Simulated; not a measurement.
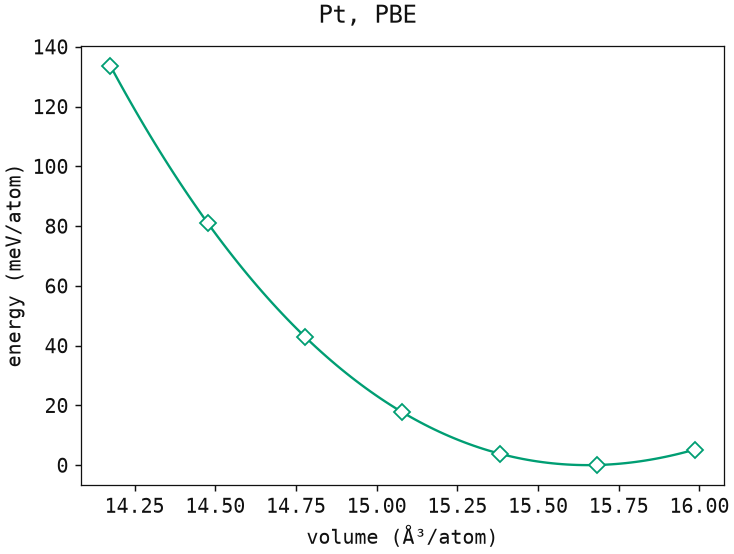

The figure shows the energy against volume for Pt, space group Fm-3m (No. 225).

The given structure:
```
CELL_PARAMETERS angstrom
0.00000 1.96090 1.96090
1.96090 0.00000 1.96090
1.96090 1.96090 0.00000
ATOMIC_POSITIONS crystal
Pt 0.00000 0.00000 0.00000
```

Method: plane-wave DFT, no spin polarisation; energies at scaled volumes of the given cell, shape and fractions fixed, counted from the fit's minimum, third-order Birch-Murnaghan fit. Level: PBE.

k mesh 12×12×12; occupations Fermi–Dirac; smearing width 0.05 eV; potentials built-in PAW; wave cutoff 420 eV; density cutoff 1680 eV.

This calculation gives: equilibrium volume 15.65 Å³/atom and bulk modulus 249 GPa.

Now the level changes from PBE to r2SCAN. The second calculation uses wave cutoff 500.0 eV. How do these quantities change?

The equilibrium volume falls from 15.65 to 15.30 Å³/atom (−2.2 %) and the bulk modulus rises from 249 to 271 GPa (+8.8 %).

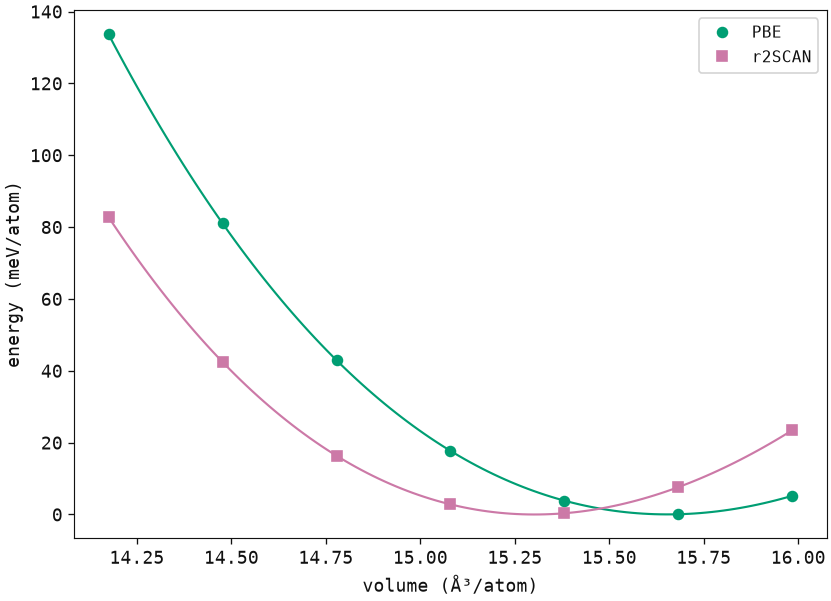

The two results together.

For both, limits of the calculation: spin-orbit coupling left out, heavy elements.

V0 and the bulk modulus come from third-order Birch–Murnaghan fits.

Wall-clock times: PBE single point (7 runs), 0.6 to 0.81 s each; r2SCAN single point (7 runs), 1.4 to 1.9 s each; PBE equation of state, 4.8 s; r2SCAN equation of state, 11 s. They ran on 2 threads of Arm Neoverse V1. This isn't a like-for-like benchmark. The hosts were shared, and the program was a development build.
